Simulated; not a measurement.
**Geometry relaxation of Zr$_{4}$O (part 3 of 3)**

Continued. System: Zr$_{4}$O (15 atoms in the cell). Method: DFT r2SCAN, scalar-relativistic, plane waves, PAW, no spin polarisation; cutoff 500 eV, 6×6×6 k-mesh, Gaussian smearing of 0.1 eV. The structure derives from a Materials Project entry. It belongs to a series of runs on one base structure; here: volume × 1.10, shape and atoms relaxed.

Geometry of the input (Å; fractional positions):
```
2.9182  1.6848  10.7023
-2.9182  1.6848  10.7023
0.0000  -3.3696  10.7023
Zr 0.6204  0.9656  0.2904
Zr 0.1237  0.4714  0.7815
Zr 0.9656  0.2904  0.6204
Zr 0.4714  0.7815  0.1237
Zr 0.2904  0.6204  0.9656
Zr 0.7815  0.1237  0.4714
Zr 0.0344  0.7096  0.3796
Zr 0.5286  0.2185  0.8763
Zr 0.3796  0.0344  0.7096
Zr 0.8763  0.5286  0.2185
Zr 0.7096  0.3796  0.0344
Zr 0.2185  0.8763  0.5286
O  0.5000  0.5000  0.5000
O  0.2497  0.2497  0.2497
O  0.7503  0.7503  0.7503
```

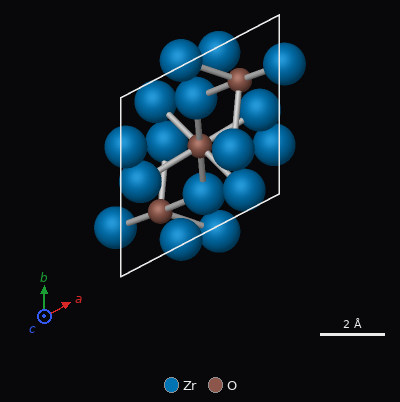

Figure 1. The geometry at step 4 of the log (ball-and-stick view of the reduced cell, along the c axis).

### Output, continued
```
  k-point 2: bands = ["-37.9171", "-37.8729", "-37.8626", "-37.8538", "-37.8419", "-37.8357", "-37.8141", "-37.7765", "-37.7676", "-37.7636", "-37.7512", "-37.7480", "-15.8804", "-15.6964", "-15.6192", "-15.5037", "-15.4299", "-15.4132", "-15.3960", "-15.3539", "-15.3392", "-15.2945", "-15.2731", "-15.2641", "-15.2179", "-15.1847", "-15.1631", "-15.1592", "-15.1171", "-15.0994", "-15.0856", "-15.0762", "-15.0528", "-15.0475", "-15.0369", "-15.0222", "-14.9941", "-14.9832", "-14.9785", "-14.9658", "-14.9586", "-14.9370", "-14.9273", "-14.9196", "-14.9144", "-14.8921", "-14.8711", "-14.8461", "-8.3997", "-8.2019", "-8.0860", "5.7539", "5.8819", "5.9708", "6.2119", "6.2230", "6.2705", "6.5148", "6.5489", "6.6543", "8.9221", "10.0155", "10.4666", "10.6643", "10.7848", "10.8510", "11.0492", "11.1818", "11.3002", "11.5478", "11.6733", "11.7380", "11.8343", "11.9352", "12.0994", "12.1492", "12.3125", "12.3509", "12.4949", "12.5651", "12.7664", "13.2366", "13.3530", "13.4288", "13.5126", "13.7476", "13.8648", "13.9145", "13.9841", "14.0903", "14.3508", "14.3879", "14.5644", "14.7629", "14.9467", "15.0881", "15.1695", "15.2094"]
  k-point 39: bands = ["-37.9396", "-37.8881", "-37.8422", "-37.8422", "-37.8375", "-37.8375", "-37.8282", "-37.7834", "-37.7522", "-37.7522", "-37.7507", "-37.7507", "-15.9206", "-15.6865", "-15.5043", "-15.5043", "-15.4092", "-15.4092", "-15.3982", "-15.3787", "-15.3774", "-15.2738", "-15.2732", "-15.2732", "-15.2467", "-15.2467", "-15.2030", "-15.1979", "-15.1400", "-15.1400", "-15.1345", "-15.1345", "-15.1227", "-15.0628", "-14.9847", "-14.9770", "-14.9770", "-14.9633", "-14.9633", "-14.9469", "-14.9469", "-14.9353", "-14.9070", "-14.9070", "-14.8647", "-14.8647", "-14.8148", "-14.8148", "-8.5169", "-8.2097", "-7.9735", "5.8167", "5.8167", "5.8553", "6.1768", "6.2748", "6.2748", "6.4176", "6.7072", "6.7072", "8.4376", "8.5851", "10.6627", "11.0498", "11.4927", "11.5292", "11.5292", "11.5780", "11.6429", "11.6429", "11.7857", "11.8082", "11.9699", "12.0247", "12.0247", "12.3591", "12.3591", "12.7560", "12.7754", "12.7754", "12.8886", "13.1173", "13.1173", "13.4099", "13.4099", "13.4767", "13.4767", "13.5349", "13.7356", "13.9997", "13.9997", "14.5638", "14.5638", "14.7909", "15.0307", "15.0307", "15.1318", "15.2530"]
--- Relaxed structure (5 steps of the walk, 3 accepted, 1 SCFs on fresh bases) ---
  F+E_penalty+E_count = -52055.69712386 eV   max|allowed force component| = 4.199e-3 eV/Å   (the final SCF, on the basis selected at the relaxed cell)
  cell:  # Å, volume = 315.7098 Å³
    - [2.918667643722234, 1.6850935497780821, 10.698629159409023]
    - [-2.918667643722234, 1.6850935497780821, 10.698629159409023]
    - [2.3322348882066865e-20, -3.3701870995561642, 10.698629159409023]
  atoms:
    - { symbol: Zr, position: [0.6190547439080036, 0.9671307960553737, 0.28988084152746807] }
    - { symbol: Zr, position: [0.1236934989813519, 0.4737764602858411, 0.7796547770658503] }
    - { symbol: Zr, position: [0.9671307960553737, 0.28988084152746807, 0.6190547439080036] }
    - { symbol: Zr, position: [0.47377646028584114, 0.7796547770658502, 0.1236934989813519] }
    - { symbol: Zr, position: [0.28988084152746807, 0.6190547439080036, 0.9671307960553737] }
    - { symbol: Zr, position: [0.7796547770658502, 0.12369349898135196, 0.4737764602858411] }
    - { symbol: Zr, position: [0.03286920394462639, 0.7101191584725319, 0.3809452560919964] }
    - { symbol: Zr, position: [0.526223539714159, 0.22034522293414976, 0.8763065010186482] }
    - { symbol: Zr, position: [0.38094525609199636, 0.032869203944626335, 0.7101191584725319] }
    - { symbol: Zr, position: [0.876306501018648, 0.526223539714159, 0.22034522293414982] }
    - { symbol: Zr, position: [0.7101191584725318, 0.38094525609199636, 0.03286920394462639] }
    - { symbol: Zr, position: [0.22034522293414988, 0.8763065010186479, 0.526223539714159] }
    - { symbol: O, position: [0.5, 0.5, 0.5] }
    - { symbol: O, position: [0.249522726217563, 0.249522726217563, 0.249522726217563] }
    - { symbol: O, position: [0.7504772737824371, 0.7504772737824371, 0.7504772737824371] }
```

### Trajectory as extended XYZ (Å, eV, eV/Å), 6 frames, from step=1 to step=6
```
15
Lattice="2.9182 1.6848 10.7023 -2.9182 1.6848 10.7023 0.0000 -3.3696 10.7023" Properties=species:S:1:pos:R:3:forces:R:3 step=1 energy=-52055.68889 pressure_GPa=-10.36
Zr   -1.0073    1.6935   20.0827   -0.1170   0.0037  -0.0369
Zr   -1.0147   -1.6308   14.7337   -0.0600   0.1026   0.0264
Zr    1.9703    0.0256   20.0827    0.0617   0.0995  -0.0369
Zr   -0.9049    1.6941   14.7337    0.1189   0.0006   0.0264
Zr   -0.9630   -1.7191   20.0827    0.0553  -0.1032  -0.0369
Zr    1.9196   -0.0634   14.7337   -0.0589  -0.1032   0.0264
Zr   -1.9703   -0.0256   12.0243   -0.0617  -0.0995   0.0369
Zr    0.9049   -1.6941   17.3733   -0.1189  -0.0006  -0.0264
Zr    1.0073   -1.6935   12.0243    0.1170  -0.0037   0.0369
Zr    1.0147    1.6308   17.3733    0.0600  -0.1026  -0.0264
Zr    0.9630    1.7191   12.0243   -0.0553   0.1032   0.0369
Zr   -1.9196    0.0634   17.3733    0.0589   0.1032  -0.0264
O     0.0000    0.0000   16.0535    0.0000   0.0000   0.0000
O     0.0000    0.0000    8.0172    0.0000   0.0000  -0.0071
O     0.0000    0.0000   24.0899    0.0000   0.0000   0.0071
15
Lattice="2.9244 1.6884 10.6565 -2.9244 1.6884 10.6565 0.0000 -3.3768 10.6565" Properties=species:S:1:pos:R:3:forces:R:3 step=2 energy=-52055.55895 pressure_GPa=-9.21 accepted=F
Zr   -1.0651    1.7082   20.0211    0.6045   0.0016  -0.1673
Zr   -1.0476   -1.5992   14.6901    0.2221  -0.2183  -0.1016
Zr    2.0119    0.0683   20.0211   -0.3008  -0.5243  -0.1673
Zr   -0.8611    1.7069   14.6901   -0.3002  -0.0832  -0.1016
Zr   -0.9468   -1.7765   20.0211   -0.3036   0.5227  -0.1673
Zr    1.9088   -0.1077   14.6901    0.0780   0.3015  -0.1016
Zr   -2.0119   -0.0683   11.9485    0.3008   0.5243   0.1673
Zr    0.8611   -1.7069   17.2796    0.3002   0.0832   0.1016
Zr    1.0651   -1.7082   11.9485   -0.6045  -0.0016   0.1673
Zr    1.0476    1.5992   17.2796   -0.2221   0.2183   0.1016
Zr    0.9468    1.7765   11.9485    0.3036  -0.5227   0.1673
Zr   -1.9088    0.1077   17.2796   -0.0780  -0.3015   0.1016
O     0.0000    0.0000   15.9848    0.0000   0.0000   0.0000
O     0.0000    0.0000    7.9719    0.0000   0.0000   0.0139
O     0.0000    0.0000   23.9977    0.0000   0.0000  -0.0139
15
Lattice="2.9170 1.6841 10.7107 -2.9170 1.6841 10.7107 0.0000 -3.3683 10.7107" Properties=species:S:1:pos:R:3:forces:R:3 step=3 energy=-52055.69636 pressure_GPa=-10.12
Zr   -1.0165    1.6955   20.0918    0.0154  -0.0046   0.0129
Zr   -1.0211   -1.6216   14.7530    0.0031   0.0165  -0.0199
Zr    1.9766    0.0326   20.0918   -0.0117  -0.0110   0.0129
Zr   -0.8938    1.6951   14.7530    0.0128  -0.0109  -0.0199
Zr   -0.9601   -1.7281   20.0918   -0.0037   0.0156   0.0129
Zr    1.9149   -0.0735   14.7530   -0.0159  -0.0056  -0.0199
Zr   -1.9766   -0.0326   12.0403    0.0117   0.0110  -0.0129
Zr    0.8938   -1.6951   17.3790   -0.0128   0.0109   0.0199
Zr    1.0165   -1.6955   12.0403   -0.0154   0.0046  -0.0129
Zr    1.0211    1.6216   17.3790   -0.0031  -0.0165   0.0199
Zr    0.9601    1.7281   12.0403    0.0037  -0.0156  -0.0129
Zr   -1.9149    0.0735   17.3790    0.0159   0.0056   0.0199
O     0.0000    0.0000   16.0660    0.0000   0.0000   0.0000
O     0.0000    0.0000    8.0139    0.0000   0.0000   0.0154
O     0.0000    0.0000   24.1182    0.0000   0.0000  -0.0154
15
Lattice="2.9200 1.6859 10.6887 -2.9200 1.6859 10.6887 0.0000 -3.3717 10.6887" Properties=species:S:1:pos:R:3:forces:R:3 step=4 energy=-52055.69601 pressure_GPa=-10.11 accepted=F
Zr   -1.0163    1.6980   20.0574   -0.0030  -0.0080  -0.0283
Zr   -1.0238   -1.6177   14.7166    0.0118  -0.0329   0.0157
Zr    1.9786    0.0312   20.0574   -0.0054   0.0066  -0.0283
Zr   -0.8891    1.6955   14.7166   -0.0344   0.0062   0.0157
Zr   -0.9623   -1.7291   20.0574    0.0084   0.0014  -0.0283
Zr    1.9129   -0.0778   14.7166    0.0226   0.0267   0.0157
Zr   -1.9786   -0.0312   12.0088    0.0054  -0.0066   0.0283
Zr    0.8891   -1.6955   17.3496    0.0344  -0.0062  -0.0157
Zr    1.0163   -1.6980   12.0088    0.0030   0.0080   0.0283
Zr    1.0238    1.6177   17.3496   -0.0118   0.0329  -0.0157
Zr    0.9623    1.7291   12.0088   -0.0084  -0.0014   0.0283
Zr   -1.9129    0.0778   17.3496   -0.0226  -0.0267  -0.0157
O     0.0000    0.0000   16.0331    0.0000   0.0000   0.0000
O     0.0000    0.0000    8.0065    0.0000   0.0000  -0.0113
O     0.0000    0.0000   24.0597    0.0000   0.0000   0.0113
15
Lattice="2.9187 1.6851 10.6986 -2.9187 1.6851 10.6986 0.0000 -3.3702 10.6986" Properties=species:S:1:pos:R:3:forces:R:3 step=5 energy=-52055.69714 pressure_GPa=-10.13
Zr   -1.0159    1.6959   20.0713    0.0004   0.0000  -0.0005
Zr   -1.0218   -1.6208   14.7333    0.0012   0.0013  -0.0017
Zr    1.9767    0.0319   20.0713   -0.0002  -0.0003  -0.0005
Zr   -0.8928    1.6953   14.7333    0.0005  -0.0017  -0.0017
Zr   -0.9607   -1.7278   20.0713   -0.0002   0.0004  -0.0005
Zr    1.9145   -0.0745   14.7333   -0.0017   0.0004  -0.0017
Zr   -1.9767   -0.0319   12.0245    0.0002   0.0003   0.0005
Zr    0.8928   -1.6953   17.3625   -0.0005   0.0017   0.0017
Zr    1.0159   -1.6959   12.0245   -0.0004   0.0000   0.0005
Zr    1.0218    1.6208   17.3625   -0.0012  -0.0013   0.0017
Zr    0.9607    1.7278   12.0245    0.0002  -0.0004   0.0005
Zr   -1.9145    0.0745   17.3625    0.0017  -0.0004   0.0017
O     0.0000    0.0000   16.0479    0.0000   0.0000   0.0000
O     0.0000    0.0000    8.0087    0.0000   0.0000   0.0042
O     0.0000    0.0000   24.0872    0.0000   0.0000  -0.0042
15
Lattice="2.9187 1.6851 10.6986 -2.9187 1.6851 10.6986 0.0000 -3.3702 10.6986" Properties=species:S:1:pos:R:3:forces:R:3 step=6 energy=-52055.69712 pressure_GPa=-10.13
Zr   -1.0159    1.6959   20.0713    0.0004   0.0000  -0.0005
Zr   -1.0218   -1.6208   14.7333    0.0012   0.0013  -0.0017
Zr    1.9767    0.0319   20.0713   -0.0002  -0.0003  -0.0005
Zr   -0.8928    1.6953   14.7333    0.0005  -0.0017  -0.0017
Zr   -0.9607   -1.7278   20.0713   -0.0002   0.0004  -0.0005
Zr    1.9145   -0.0745   14.7333   -0.0017   0.0004  -0.0017
Zr   -1.9767   -0.0319   12.0245    0.0002   0.0003   0.0005
Zr    0.8928   -1.6953   17.3625   -0.0005   0.0017   0.0017
Zr    1.0159   -1.6959   12.0245   -0.0004   0.0000   0.0005
Zr    1.0218    1.6208   17.3625   -0.0012  -0.0013   0.0017
Zr    0.9607    1.7278   12.0245    0.0002  -0.0004   0.0005
Zr   -1.9145    0.0745   17.3625    0.0017  -0.0004   0.0017
O     0.0000    0.0000   16.0479    0.0000   0.0000   0.0000
O     0.0000    0.0000    8.0087    0.0000   0.0000   0.0042
O     0.0000    0.0000   24.0872    0.0000   0.0000  -0.0042
```

### Summary

```csv
quantity,value
outcome,converged
space group (tolerance 0.01 Å),R-3 (148)
electrons treated,162
free energy,−52055.6971 eV
Fermi energy,13.027 eV
gap on the k-point mesh,none (metallic)
pressure,−10.13 GPa
final volume,315.71 Å³
largest force (length of the vector) at the end,0.004 eV/Å
final cell,"a = 11.217 Å, b = 11.217 Å, c = 11.217 Å, α = 30.16°, β = 30.16°, γ = 30.16°"
hardware,"4 threads of Oxide Virtual Turin-like (Zen 5), 32 GiB of memory available, shared host"
wall time,3.7 min (CPU time 14 min)
peak memory,2.6 GiB
```

### Notes

The cell is under a tension of 10.1 GPa at this level, so it is not at its volume of zero pressure.
